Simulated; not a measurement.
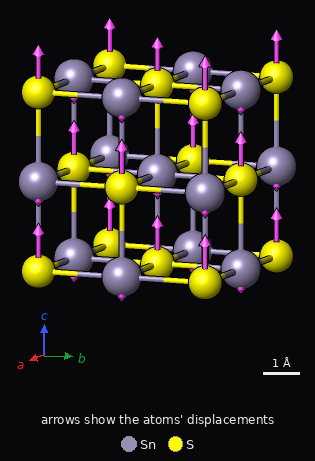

The lowest optical mode of crystalline SnS relaxed at 40 GPa, space group Fm-3m (No. 225), at the zone centre. Displacements are drawn as pink arrows; their common scale and sign are arbitrary. The picture is a ball-and-stick view of the conventional cell (4 times the calculation's cell), seen slightly off an axis. Lengths and directions refer to the drawn axes.

These are results of an electronic-structure code, DFT PBE+D3(BJ), scalar-relativistic, plane waves, PAW, not measurements. (plane-wave cutoff 420 eV; k-point mesh 12 × 12 × 12; occupations gaussian; smearing width 0.01 eV; target pressure 40 GPa; no spin polarisation)

### Is the structure stable against all modes at this point?

Yes: this softest mode has a real frequency, and so have all others here. That speaks for this wave vector alone: the rest of the zone isn't judged here. This is the T₁u mode (triply degenerate; one member of the set is drawn) at 252 cm⁻¹, the only optical level, infrared-active by symmetry. The S sublattice moves against the Sn sublattice, along c; it stretches short S–Sn bonds (2.57 Å); the kinetic energy is shared as S 79 %, Sn 21 %. In this calculation the crystal has no gap, so free carriers would screen its infrared response.

Cost: the PBE+D3(BJ) phonon run behind this needed 22 s (wall time) on one thread of Arm Neoverse V1, with a peak memory of 0.53 GiB. Command: `dft run input.yaml --threads 1 --pin off --max-ram 3072MiB --backend cpu --events-out ev --progress --plain --runs-dir out`. The host was shared with other jobs. The program was a development build.
